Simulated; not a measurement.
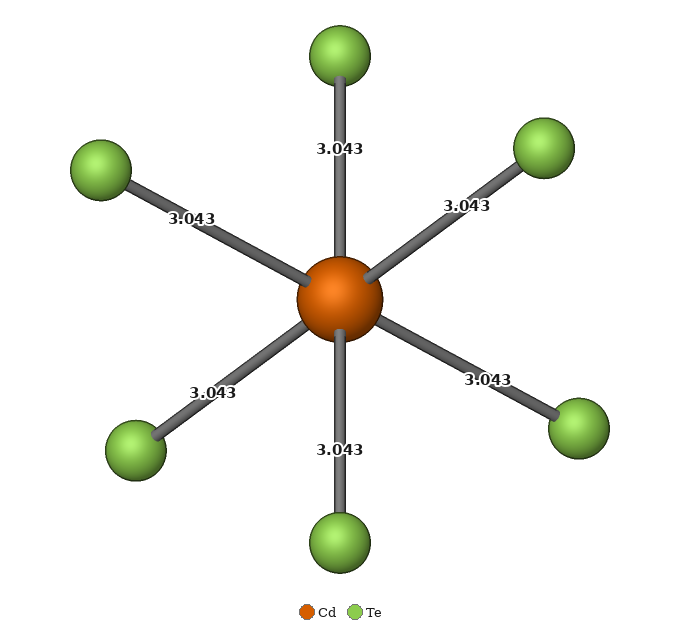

The surroundings of site Cd1 (at 0.500, 0.000, 0.000) in CdTe in space group Fm-3m, with bond lengths in Å.

Origin of the cell: the end point of a relaxation with DFT r2SCAN, scalar-relativistic, plane waves, PAW; the starting structure was generated, so it need not be a known form of this composition.

```yaml
crystal:
  lattice:
    - [6.08680, 0.00000, 0.00000]
    - [0.00000, 6.08680, 0.00000]
    - [0.00000, 0.00000, 6.08680]
  atoms:
    - { symbol: Te, position: [0.00000, 0.00000, 0.00000] }
    - { symbol: Cd, position: [0.50000, 0.00000, 0.00000] }
    - { symbol: Te, position: [0.00000, 0.50000, 0.50000] }
    - { symbol: Cd, position: [0.50000, 0.50000, 0.50000] }
    - { symbol: Te, position: [0.50000, 0.00000, 0.50000] }
    - { symbol: Cd, position: [0.00000, 0.00000, 0.50000] }
    - { symbol: Te, position: [0.50000, 0.50000, 0.00000] }
    - { symbol: Cd, position: [0.00000, 0.50000, 0.00000] }
```

Bond valence s = exp((R0 − d)/b), R0 fitted to published crystal structures with b = 0.37 Å; R0 in Å: Cd2+–Te 2.556.

**Calculate the bond-valence sum of Cd1 from the bonds drawn.**

6 × 0.268 = 1.61 v.u., against a formal valence of 2: underbonded (bonds long for this ion) by 0.39.

**And over the whole structure?**

```
site              x, y, z  formal valence  bond-valence sum  difference
 Te1  0.000, 0.000, 0.000              −2              1.61       -0.39
 Cd1  0.500, 0.000, 0.000              +2              1.61       -0.39
```

These sums include all anions within 5 Å. The global instability index (root mean square of the differences over all atoms) is 0.39 v.u.: above 0.2, which by the usual rule of thumb marks a strained structure.

Run time: the r2SCAN cell relaxation behind this (2 atoms in its input) needed 48 s (wall time) on one thread (processor not recorded). The program was a development build.
